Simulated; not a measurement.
## Run report: C4HSi4, geometry relaxation (part 2 of 4)

The same run, continued: C4HSi4 (slab, 9 atoms in the cell); DFT PBEsol, scalar-relativistic, plane waves, PAW, spin-polarised; cutoff 420 eV, 9×9×1 k-mesh, Gaussian smearing of 0.05 eV, collinear spins. The structure derives from an entry of the Crystallography Open Database. The input holds or restrains some coordinates. It belongs to a series of runs on one base structure; here: H put at a top Si site.

Geometry of the input (Å; fractional positions):
```
3.0806  0.0000  0.0000
0.0000  3.0806  0.0000
0.0000  0.0000  26.6241
C  0.0000  0.5000  0.3193
Si 0.5000  0.5000  0.3602
C  0.5000  0.0000  0.4011
Si 0.0000  0.0000  0.4420
C  0.0000  0.5000  0.4831
Si 0.5000  0.5000  0.5238
C  0.5000  0.0000  0.5646
Si 0.0000  0.0000  0.6062
H  0.0000  0.0000  0.6595
```

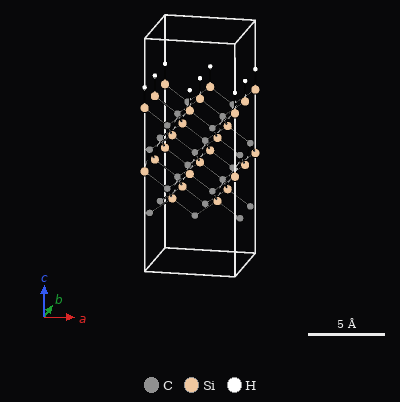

**Figure 1.** The structure as given in the input (ball-and-stick view of the 2 × 2 repeat of the cell, with the vacuum cut short, seen slightly off an axis). An atom can appear more than once, as a periodic image.

**Output, continued**
```
SCF iter   1: F=—  HF=-3490.746122 eV  |F-HF|=—  |Δ(HF+E_count)|=         —  Δρ=4.40e-2 (↑4.24e-2 ↓4.40e-2)  dr2=5.34e1  dr2_m=2.61e-1  M=0.013 μB ∫|m|=0.283 μB  β_m=0.30  ethr=3.10e-3  p=0.000 e·Å  D=1.53e-7 V/Å  ΔV_dip=-0.00 eV  dr2_dipole=1.69e1  V_vac-E_F(+/−)=8.22/8.22 eV  ⟨swp⟩=9.3  Hψ=9013  notcnv=0  defer=37
efield: sawtooth ramp at fractional position 0.9694 (placed from the atoms, in the widest stretch of the axis that holds none; the zero of the levels goes with the place), width 0.0400; the density the first Hamiltonian is built on has a dipole p = 0.000 e·Å; the dipole correction subtracts the counter field D = 1.53e-7 V/Å, which shifts the + side's vacuum level by -0.00 eV against the − side's; the planar-averaged density in the ramp window peaks in size at 9.8e-7 e/Å³
preconditioner: auto → none  [insulator: Δε(μ)=0.124 eV  Ē_g=11.888 eV  σ=0.050 eV  W_gap=0.75  n_scr=16 (ndim 8)  ℏωp=13.4 eV  f_vac=0.548  D(μ)=0.46/eV (n_scr^D=4)  ε∞_Penn≈2.3]
SCF iter   2: F=—  HF=-3733.180727 eV  |F-HF|=—  |Δ(HF+E_count)|=    2.42e2  Δρ=1.20e-1 (↑1.17e-1 ↓1.20e-1)  dr2=8.90e3  dr2_m=1.51e-1  M=0.511 μB ∫|m|=0.547 μB  β_m=0.30  ethr=3.10e-3  p=2.060 e·Å  D=1.48e0 V/Å  ΔV_dip=-39.29 eV  dr2_dipole=7.47e3  V_vac-E_F(+/−)=-7.52/31.77 eV  ⟨swp⟩=26.0  Hψ=25802  notcnv=0  defer=195  κ⁻¹=1.0e0(r=1)
preconditioner: auto → LDOS  [metal: Δε(μ)=0.010 eV  Ē_g=9.921 eV  σ=0.050 eV  W_gap=0.12  n_scr=16 (ndim 8)  ℏωp=13.0 eV  f_vac=0.554  D(μ)=4.09/eV (n_scr^D=14)]
spin=Collinear: LDOS preconditioning applied to the charge; magnetization (m = ρ↑ − ρ↓) channel mixes plain (no charge-response kernel on spin).
SCF iter   3: F=—  HF=-3489.667770 eV  |F-HF|=—  |Δ(HF+E_count)|=    2.44e2  Δρ=3.63e-2 (↑3.48e-2 ↓3.63e-2)  dr2=1.16e2  dr2_m=4.83e-2  M=0.099 μB ∫|m|=0.136 μB  β_m=0.30  ethr=3.10e-3  p=0.243 e·Å  D=1.74e-1 V/Å  ΔV_dip=-4.63 eV  dr2_dipole=3.98e1  V_vac-E_F(+/−)=4.50/9.12 eV  ⟨swp⟩=12.8  Hψ=12197  notcnv=0  defer=218  κ⁻¹=2.0e-3(r=2)
SCF iter   4: F=—  HF=-3486.689739 eV  |F-HF|=—  |Δ(HF+E_count)|=    2.98e0  Δρ=2.31e-2 (↑2.18e-2 ↓2.31e-2)  dr2=7.59e0  dr2_m=2.69e-2  M=0.003 μB ∫|m|=0.078 μB  β_m=0.30  ethr=3.10e-3  p=-0.060 e·Å  D=-4.26e-2 V/Å  ΔV_dip=1.13 eV  dr2_dipole=1.64e-1  V_vac-E_F(+/−)=9.66/8.54 eV  ⟨swp⟩=7.5  Hψ=4061  notcnv=0  defer=192  κ⁻¹=3.8e-5(r=3)
SCF iter   5: F=—  HF=-3485.027451 eV  |F-HF|=—  |Δ(HF+E_count)|=    1.66e0  Δρ=7.20e-3 (↑5.76e-3 ↓7.20e-3)  dr2=1.15e0  dr2_m=1.58e-2  M=0.002 μB ∫|m|=0.061 μB  β_m=0.30  ethr=3.10e-3  p=-0.184 e·Å  D=-1.32e-1 V/Å  ΔV_dip=3.50 eV  dr2_dipole=2.26e-1  V_vac-E_F(+/−)=11.67/8.21 eV  ⟨swp⟩=5.3  Hψ=3580  notcnv=0  defer=182  κ⁻¹=5.9e-6(r=4)
SCF iter   6: F=—  HF=-3484.912581 eV  |F-HF|=—  |Δ(HF+E_count)|=   1.15e-1  Δρ=4.70e-3 (↑3.63e-3 ↓4.70e-3)  dr2=5.49e-1  dr2_m=9.08e-3  M=0.003 μB ∫|m|=0.049 μB  β_m=0.30  ethr=3.10e-3  p=-0.177 e·Å  D=-1.27e-1 V/Å  ΔV_dip=3.37 eV  dr2_dipole=1.88e-1  V_vac-E_F(+/−)=11.42/8.09 eV  ⟨swp⟩=3.6  Hψ=1710  notcnv=0  defer=180  κ⁻¹=1.6e-6(r=5)
SCF iter   7: F=—  HF=-3484.811708 eV  |F-HF|=—  |Δ(HF+E_count)|=   1.01e-1  Δρ=2.65e-3 (↑2.17e-3 ↓2.65e-3)  dr2=2.47e-1  dr2_m=5.34e-3  M=0.003 μB ∫|m|=0.039 μB  β_m=0.31  ethr=1.66e-3  p=-0.112 e·Å  D=-8.01e-2 V/Å  ΔV_dip=2.13 eV  dr2_dipole=1.41e-1  V_vac-E_F(+/−)=10.04/7.95 eV  ⟨swp⟩=5.0  Hψ=2161  notcnv=0  defer=183
Mixer restart at iter 7: flushing history
spin-set hold released at iteration 7 (site moments contracting): the magnetisation degrees of freedom join the quasi-Newton model from the next iteration; the mixer history was flushed
SCF iter   8: F=—  HF=-3484.743438 eV  |F-HF|=—  |Δ(HF+E_count)|=   6.83e-2  Δρ=3.46e-3 (↑2.56e-3 ↓3.46e-3)  dr2=1.68e0  dr2_m=3.08e-3  M=0.013 μB ∫|m|=0.031 μB  β_m=0.24  ethr=7.50e-4  p=0.043 e·Å  D=3.09e-2 V/Å  ΔV_dip=-0.82 eV  dr2_dipole=4.67e-1  V_vac-E_F(+/−)=7.08/7.93 eV  ⟨swp⟩=7.6  Hψ=3203  notcnv=0  defer=195  recentre
density mixer auto → msr1: a metal under ldos (density of states about μ 0.87 of a free-electron gas's, 16 screened modes)
SCF iter   9: F=—  HF=-3484.715620 eV  |F-HF|=—  |Δ(HF+E_count)|=   2.78e-2  Δρ=2.17e-3 (↑1.65e-3 ↓2.17e-3)  dr2=9.86e-2  dr2_m=3.16e-3  M=0.004 μB ∫|m|=0.030 μB  β_m=0.54  ethr=7.50e-4  p=0.005 e·Å  D=3.64e-3 V/Å  ΔV_dip=-0.10 eV  dr2_dipole=4.93e-2  V_vac-E_F(+/−)=7.74/7.86 eV  ⟨swp⟩=5.9  Hψ=2509  notcnv=0  defer=190
SCF iter  10: F=—  HF=-3484.667466 eV  |F-HF|=—  |Δ(HF+E_count)|=   4.82e-2  Δρ=1.36e-3 (↑1.36e-3 ↓1.24e-3)  dr2=3.11e-1  dr2_m=2.74e-4  M=0.009 μB ∫|m|=0.017 μB  β_m=0.39  ethr=2.99e-4  p=0.182 e·Å  D=1.30e-1 V/Å  ΔV_dip=-3.47 eV  dr2_dipole=7.09e-2  V_vac-E_F(+/−)=4.21/7.69 eV  ⟨swp⟩=8.1  Hψ=3745  notcnv=0  defer=176  recentre
SCF iter  11: F=—  HF=-3484.655095 eV  |F-HF|=—  |Δ(HF+E_count)|=   1.24e-2  Δρ=9.30e-4 (↑8.16e-4 ↓9.30e-4)  dr2=1.79e-1  dr2_m=2.45e-4  M=0.010 μB ∫|m|=0.017 μB  β_m=0.67  ethr=2.99e-4  p=0.198 e·Å  D=1.42e-1 V/Å  ΔV_dip=-3.78 eV  dr2_dipole=6.67e-2  V_vac-E_F(+/−)=3.88/7.67 eV  ⟨swp⟩=5.8  Hψ=2343  notcnv=0  defer=169
SCF iter  12: F=—  HF=-3484.652360 eV  |F-HF|=—  |Δ(HF+E_count)|=   2.73e-3  Δρ=3.74e-4 (↑3.74e-4 ↓3.15e-4)  dr2=1.59e-3  dr2_m=3.49e-5  M=0.011 μB ∫|m|=0.016 μB  β_m=0.77  ethr=2.99e-4  p=0.215 e·Å  D=1.54e-1 V/Å  ΔV_dip=-4.11 eV  dr2_dipole=6.21e-5  V_vac-E_F(+/−)=3.45/7.56 eV  ⟨swp⟩=2.3  Hψ=1513  notcnv=0  defer=158
SCF iter  13: F=—  HF=-3484.652580 eV  |F-HF|=—  |Δ(HF+E_count)|=   2.20e-4  Δρ=2.82e-4 (↑2.82e-4 ↓1.68e-4)  dr2=1.98e-3  dr2_m=1.96e-5  M=0.018 μB ∫|m|=0.021 μB  β_m=0.77  ethr=4.80e-6  p=0.217 e·Å  D=1.56e-1 V/Å  ΔV_dip=-4.14 eV  dr2_dipole=5.91e-4  V_vac-E_F(+/−)=3.36/7.50 eV  ⟨swp⟩=3.4  Hψ=2362  notcnv=0  defer=160
SCF iter  14: F=—  HF=-3484.652644 eV  |F-HF|=—  |Δ(HF+E_count)|=   6.47e-5  Δρ=2.25e-4 (↑2.25e-4 ↓8.21e-5)  dr2=3.76e-4  dr2_m=4.66e-5  M=0.030 μB ∫|m|=0.033 μB  β_m=0.88  ethr=4.80e-6  p=0.217 e·Å  D=1.55e-1 V/Å  ΔV_dip=-4.13 eV  dr2_dipole=1.23e-4  V_vac-E_F(+/−)=3.32/7.46 eV  ⟨swp⟩=2.2  Hψ=1376  notcnv=0  defer=164
SCF iter  15: F=—  HF=-3484.652905 eV  |F-HF|=—  |Δ(HF+E_count)|=   2.60e-4  Δρ=3.05e-4 (↑3.05e-4 ↓2.56e-4)  dr2=2.67e-4  dr2_m=1.78e-4  M=0.057 μB ∫|m|=0.063 μB  β_m=0.84  ethr=1.14e-6  p=0.216 e·Å  D=1.54e-1 V/Å  ΔV_dip=-4.11 eV  dr2_dipole=1.17e-4  V_vac-E_F(+/−)=3.32/7.43 eV  ⟨swp⟩=2.8  Hψ=2135  notcnv=0  defer=162
SCF iter  16: F=-3484.656649 eV  HF=-3484.655228 eV  |F-HF|=1.42e-3  |Δ(HF+E_count)|=   2.32e-3  Δρ=8.47e-4 (↑8.47e-4 ↓8.08e-4)  dr2=2.05e-4  dr2_m=1.56e-3  M=0.158 μB ∫|m|=0.173 μB  β_m=0.90  ethr=8.08e-7  p=0.216 e·Å  D=1.54e-1 V/Å  ΔV_dip=-4.11 eV  dr2_dipole=2.63e-5  V_vac-E_F(+/−)=3.30/7.42 eV  ⟨swp⟩=3.5  Hψ=2383  notcnv=0  defer=156  recentre
SCF iter  17: F=-3484.656712 eV  HF=-3484.655232 eV  |F-HF|=1.48e-3  |Δ(HF+E_count)|=   3.54e-6  Δρ=8.48e-4 (↑8.48e-4 ↓8.08e-4)  dr2=1.31e-4  dr2_m=1.58e-3  M=0.159 μB ∫|m|=0.173 μB  β_m=0.31  ethr=6.20e-7  p=0.216 e·Å  D=1.54e-1 V/Å  ΔV_dip=-4.11 eV  dr2_dipole=3.34e-5  V_vac-E_F(+/−)=3.31/7.42 eV  ⟨swp⟩=2.7  Hψ=2140  notcnv=0  defer=157
SCF iter  18: F=-3484.662006 eV  HF=-3484.659963 eV  |F-HF|=2.04e-3  |Δ(HF+E_count)|=   4.73e-3  Δρ=1.46e-3 (↑1.37e-3 ↓1.46e-3)  dr2=1.98e-3  dr2_m=4.59e-3  M=0.265 μB ∫|m|=0.282 μB  β_m=0.37  ethr=3.97e-7  p=0.215 e·Å  D=1.54e-1 V/Å  ΔV_dip=-4.10 eV  dr2_dipole=8.47e-4  V_vac-E_F(+/−)=3.30/7.41 eV  ⟨swp⟩=3.9  Hψ=2534  notcnv=0  defer=156
SCF iter  19: F=-3484.675166 eV  HF=-3484.677788 eV  |F-HF|=2.62e-3  |Δ(HF+E_count)|=   1.78e-2  Δρ=3.15e-3 (↑2.54e-3 ↓3.15e-3)  dr2=1.68e-2  dr2_m=1.79e-2  M=0.507 μB ∫|m|=0.516 μB  β_m=0.96  ethr=3.97e-7  p=0.214 e·Å  D=1.53e-1 V/Å  ΔV_dip=-4.08 eV  dr2_dipole=6.94e-3  V_vac-E_F(+/−)=3.29/7.37 eV  ⟨swp⟩=4.3  Hψ=3077  notcnv=0  defer=154
SCF iter  20: F=-3484.285902 eV  HF=-3484.715593 eV  |F-HF|=4.30e-1  |Δ(HF+E_count)|=   3.78e-2  Δρ=4.80e-3 (↑2.90e-3 ↓4.80e-3)  dr2=3.36e-1  dr2_m=2.32e-2  M=0.682 μB ∫|m|=0.704 μB  β_m=0.45  ethr=3.97e-7  p=0.217 e·Å  D=1.56e-1 V/Å  ΔV_dip=-4.14 eV  dr2_dipole=1.47e-1  V_vac-E_F(+/−)=3.17/7.32 eV  ⟨swp⟩=5.2  Hψ=3984  notcnv=0  defer=156  recentre
SCF iter  21: F=-3484.453233 eV  HF=-3484.727093 eV  |F-HF|=2.74e-1  |Δ(HF+E_count)|=   1.15e-2  Δρ=4.21e-3 (↑2.40e-3 ↓4.21e-3)  dr2=2.15e-1  dr2_m=2.05e-2  M=0.790 μB ∫|m|=0.798 μB  β_m=0.96  ethr=3.97e-7  p=0.211 e·Å  D=1.51e-1 V/Å  ΔV_dip=-4.01 eV  dr2_dipole=9.75e-2  V_vac-E_F(+/−)=3.22/7.23 eV  ⟨swp⟩=4.4  Hψ=3935  notcnv=0  defer=159  recentre
SCF iter  22: F=-3484.666251 eV  HF=-3484.661183 eV  |F-HF|=5.07e-3  |Δ(HF+E_count)|=   6.59e-2  Δρ=1.67e-3 (↑1.46e-3 ↓1.67e-3)  dr2=9.68e-4  dr2_m=5.46e-3  M=0.286 μB ∫|m|=0.303 μB  β_m=0.07  ethr=3.97e-7  p=0.214 e·Å  D=1.53e-1 V/Å  ΔV_dip=-4.09 eV  dr2_dipole=1.74e-5  V_vac-E_F(+/−)=3.31/7.40 eV  ⟨swp⟩=5.7  Hψ=4336  notcnv=0  defer=158  recentre
SCF iter  23: F=-3484.615713 eV  HF=-3484.688814 eV  |F-HF|=7.31e-2  |Δ(HF+E_count)|=   2.76e-2  Δρ=3.65e-3 (↑2.49e-3 ↓3.65e-3)  dr2=6.90e-2  dr2_m=2.03e-2  M=0.585 μB ∫|m|=0.592 μB  β_m=0.48  ethr=3.97e-7  p=0.214 e·Å  D=1.53e-1 V/Å  ΔV_dip=-4.07 eV  dr2_dipole=3.10e-2  V_vac-E_F(+/−)=3.27/7.34 eV  ⟨swp⟩=4.9  Hψ=3569  notcnv=0  defer=157  recentre
SCF iter  24: F=-3484.688536 eV  HF=-3484.674234 eV  |F-HF|=1.43e-2  |Δ(HF+E_count)|=   1.46e-2  Δρ=2.65e-3 (↑2.45e-3 ↓2.65e-3)  dr2=1.66e-3  dr2_m=1.47e-2  M=0.464 μB ∫|m|=0.475 μB  β_m=0.32  ethr=3.97e-7  p=0.211 e·Å  D=1.51e-1 V/Å  ΔV_dip=-4.03 eV  dr2_dipole=5.88e-5  V_vac-E_F(+/−)=3.31/7.34 eV  ⟨swp⟩=3.8  Hψ=2837  notcnv=0  defer=157
SCF iter  25: F=-3484.670059 eV  HF=-3484.670498 eV  |F-HF|=4.39e-4  |Δ(HF+E_count)|=   3.74e-3  Δρ=2.36e-3 (↑2.36e-3 ↓2.30e-3)  dr2=9.73e-3  dr2_m=1.24e-2  M=0.423 μB ∫|m|=0.433 μB  β_m=0.15  ethr=3.97e-7  p=0.209 e·Å  D=1.50e-1 V/Å  ΔV_dip=-3.98 eV  dr2_dipole=3.84e-3  V_vac-E_F(+/−)=3.35/7.33 eV  ⟨swp⟩=3.3  Hψ=2370  notcnv=0  defer=157  recentre
SCF iter  26: F=-3484.693434 eV  HF=-3484.680005 eV  |F-HF|=1.34e-2  |Δ(HF+E_count)|=   9.51e-3  Δρ=2.78e-3 (↑2.61e-3 ↓2.78e-3)  dr2=3.79e-3  dr2_m=1.64e-2  M=0.517 μB ∫|m|=0.524 μB  β_m=0.24  ethr=3.97e-7  p=0.209 e·Å  D=1.50e-1 V/Å  ΔV_dip=-3.99 eV  dr2_dipole=7.24e-4  V_vac-E_F(+/−)=3.33/7.31 eV  ⟨swp⟩=3.7  Hψ=2598  notcnv=0  defer=157
SCF iter  27: F=-3484.670957 eV  HF=-3484.696156 eV  |F-HF|=2.52e-2  |Δ(HF+E_count)|=   1.62e-2  Δρ=2.98e-3 (↑2.11e-3 ↓2.98e-3)  dr2=2.94e-2  dr2_m=1.47e-2  M=0.606 μB ∫|m|=0.615 μB  β_m=0.24  ethr=3.97e-7  p=0.207 e·Å  D=1.48e-1 V/Å  ΔV_dip=-3.95 eV  dr2_dipole=1.36e-2  V_vac-E_F(+/−)=3.28/7.23 eV  ⟨swp⟩=4.0  Hψ=2863  notcnv=0  defer=158  recentre
SCF iter  28: F=-3484.684935 eV  HF=-3484.685661 eV  |F-HF|=7.26e-4  |Δ(HF+E_count)|=   1.05e-2  Δρ=2.48e-3 (↑2.45e-3 ↓2.48e-3)  dr2=1.14e-2  dr2_m=1.38e-2  M=0.532 μB ∫|m|=0.541 μB  β_m=0.11  ethr=3.97e-7  p=0.205 e·Å  D=1.47e-1 V/Å  ΔV_dip=-3.90 eV  dr2_dipole=4.23e-3  V_vac-E_F(+/−)=3.34/7.24 eV  ⟨swp⟩=3.9  Hψ=3089  notcnv=0  defer=158  recentre
SCF iter  29: F=-3484.690762 eV  HF=-3484.685252 eV  |F-HF|=5.51e-3  |Δ(HF+E_count)|=   4.09e-4  Δρ=2.60e-3 (↑2.46e-3 ↓2.60e-3)  dr2=8.26e-3  dr2_m=1.43e-2  M=0.531 μB ∫|m|=0.540 μB  β_m=0.03  ethr=3.97e-7  p=0.206 e·Å  D=1.47e-1 V/Å  ΔV_dip=-3.92 eV  dr2_dipole=2.31e-3  V_vac-E_F(+/−)=3.32/7.24 eV  ⟨swp⟩=3.0  Hψ=2499  notcnv=0  defer=159  recentre
SCF iter  30: F=-3484.698880 eV  HF=-3484.682469 eV  |F-HF|=1.64e-2  |Δ(HF+E_count)|=   2.78e-3  Δρ=2.93e-3 (↑2.58e-3 ↓2.93e-3)  dr2=2.63e-3  dr2_m=1.70e-2  M=0.535 μB ∫|m|=0.542 μB  β_m=0.02  ethr=3.97e-7  p=0.210 e·Å  D=1.50e-1 V/Å  ΔV_dip=-4.00 eV  dr2_dipole=5.67e-5  V_vac-E_F(+/−)=3.32/7.31 eV  ⟨swp⟩=3.5  Hψ=2952  notcnv=0  defer=159
SCF iter  31: F=-3484.699751 eV  HF=-3484.683887 eV  |F-HF|=1.59e-2  |Δ(HF+E_count)|=   1.42e-3  Δρ=2.78e-3 (↑2.53e-3 ↓2.78e-3)  dr2=1.63e-3  dr2_m=1.60e-2  M=0.540 μB ∫|m|=0.546 μB  β_m=0.08  ethr=3.97e-7  p=0.209 e·Å  D=1.49e-1 V/Å  ΔV_dip=-3.98 eV  dr2_dipole=1.89e-5  V_vac-E_F(+/−)=3.31/7.29 eV  ⟨swp⟩=2.8  Hψ=2490  notcnv=0  defer=159
SCF iter  32: F=-3484.675323 eV  HF=-3484.690467 eV  |F-HF|=1.51e-2  |Δ(HF+E_count)|=   6.58e-3  Δρ=2.32e-3 (↑2.23e-3 ↓2.32e-3)  dr2=2.02e-2  dr2_m=1.15e-2  M=0.540 μB ∫|m|=0.550 μB  β_m=0.15  ethr=3.97e-7  p=0.199 e·Å  D=1.43e-1 V/Å  ΔV_dip=-3.79 eV  dr2_dipole=8.38e-3  V_vac-E_F(+/−)=3.38/7.17 eV  ⟨swp⟩=4.1  Hψ=3355  notcnv=0  defer=159  recentre
SCF iter  33: F=-3484.706836 eV  HF=-3484.694159 eV  |F-HF|=1.27e-2  |Δ(HF+E_count)|=   3.69e-3  Δρ=2.55e-3 (↑2.18e-3 ↓2.55e-3)  dr2=1.41e-3  dr2_m=1.27e-2  M=0.577 μB ∫|m|=0.587 μB  β_m=0.33  ethr=3.97e-7  p=0.205 e·Å  D=1.47e-1 V/Å  ΔV_dip=-3.92 eV  dr2_dipole=1.44e-4  V_vac-E_F(+/−)=3.30/7.22 eV  ⟨swp⟩=3.6  Hψ=3229  notcnv=0  defer=159
SCF iter  34: F=-3484.726011 eV  HF=-3484.720935 eV  |F-HF|=5.08e-3  |Δ(HF+E_count)|=   2.68e-2  Δρ=2.77e-3 (↑2.59e-3 ↓2.77e-3)  dr2=1.14e-2  dr2_m=1.57e-2  M=0.766 μB ∫|m|=0.777 μB  β_m=0.34  ethr=3.97e-7  p=0.196 e·Å  D=1.41e-1 V/Å  ΔV_dip=-3.74 eV  dr2_dipole=2.43e-3  V_vac-E_F(+/−)=3.33/7.07 eV  ⟨swp⟩=4.9  Hψ=3710  notcnv=0  defer=160
SCF iter  35: F=-3484.735876 eV  HF=-3484.744298 eV  |F-HF|=8.42e-3  |Δ(HF+E_count)|=   2.34e-2  Δρ=1.02e-3 (↑8.83e-4 ↓1.02e-3)  dr2=9.41e-3  dr2_m=1.69e-3  M=0.797 μB ∫|m|=0.817 μB  β_m=0.96  ethr=3.97e-7  p=0.183 e·Å  D=1.31e-1 V/Å  ΔV_dip=-3.49 eV  dr2_dipole=1.96e-3  V_vac-E_F(+/−)=3.32/6.81 eV  ⟨swp⟩=5.1  Hψ=4642  notcnv=0  defer=162
SCF iter  36: F=-3484.740700 eV  HF=-3484.744313 eV  |F-HF|=3.61e-3  |Δ(HF+E_count)|=   1.49e-5  Δρ=1.24e-3 (↑1.02e-3 ↓1.24e-3)  dr2=5.65e-3  dr2_m=2.57e-3  M=0.820 μB ∫|m|=0.840 μB  β_m=0.85  ethr=3.97e-7  p=0.187 e·Å  D=1.34e-1 V/Å  ΔV_dip=-3.57 eV  dr2_dipole=1.57e-3  V_vac-E_F(+/−)=3.28/6.85 eV  ⟨swp⟩=4.5  Hψ=3934  notcnv=0  defer=159
SCF iter  37: F=-3484.739915 eV  HF=-3484.747290 eV  |F-HF|=7.38e-3  |Δ(HF+E_count)|=   2.98e-3  Δρ=3.87e-4 (↑2.46e-4 ↓3.87e-4)  dr2=5.41e-3  dr2_m=1.28e-4  M=0.827 μB ∫|m|=0.852 μB  β_m=0.74  ethr=3.97e-7  p=0.182 e·Å  D=1.30e-1 V/Å  ΔV_dip=-3.47 eV  dr2_dipole=2.35e-3  V_vac-E_F(+/−)=3.28/6.75 eV  ⟨swp⟩=4.3  Hψ=3310  notcnv=0  defer=161
SCF iter  38: F=-3484.728388 eV  HF=-3484.741706 eV  |F-HF|=1.33e-2  |Δ(HF+E_count)|=   5.58e-3  Δρ=1.38e-3 (↑1.38e-3 ↓1.02e-3)  dr2=1.22e-2  dr2_m=3.17e-3  M=0.841 μB ∫|m|=0.878 μB  ethr=3.97e-7  p=0.173 e·Å  D=1.24e-1 V/Å  ΔV_dip=-3.29 eV  dr2_dipole=5.05e-3  V_vac-E_F(+/−)=3.28/6.57 eV  ⟨swp⟩=19.9  Hψ=17170  notcnv=0
Mixer restart at iter 38: flushing history
iteration 38: the SCF's residuals had fallen too slowly under its mixing. It goes on by minimising its free energy, and can end on another state than longer mixing would; under `scf.algorithm: density_mixing` no SCF does so, but by `scf.convergence.dm_fallback`
SCF iter  39: F=—  HF=-3484.746991 eV  |F-HF|=—  |Δ(HF+E_count)|=   5.28e-3  Δρ=3.36e-4 (↑2.53e-4 ↓3.36e-4)  dr2=6.18e-4  dr2_m=1.66e-4  M=0.817 μB ∫|m|=0.849 μB  ethr=3.97e-7  p=0.178 e·Å  D=1.27e-1 V/Å  ΔV_dip=-3.39 eV  dr2_dipole=8.89e-5  V_vac-E_F(+/−)=3.29/6.68 eV  ⟨swp⟩=11.4  Hψ=14284  notcnv=0
SCF iter  40: F=—  HF=-3484.747209 eV  |F-HF|=—  |Δ(HF+E_count)|=   2.19e-4  Δρ=6.82e-5 (↑6.82e-5 ↓3.24e-5)  dr2=4.19e-5  dr2_m=1.84e-6  M=0.815 μB ∫|m|=0.843 μB  ethr=3.97e-7  p=0.179 e·Å  D=1.28e-1 V/Å  ΔV_dip=-3.42 eV  dr2_dipole=4.23e-6  V_vac-E_F(+/−)=3.30/6.72 eV  ⟨swp⟩=8.9  Hψ=8032  notcnv=0
```

Run time: the PBEsol relaxation behind this (9 atoms in its input) took 3 min (wall time) on 2 threads of Intel Xeon 6975P-C (Granite Rapids), with a peak memory of 0.97 GiB. Launch command: `dft run input.yaml --threads 2 --pin off --max-ram 5120MiB --backend cpu --events-out ev --progress --plain --runs-dir out`. The host was shared, and the program was a development build.
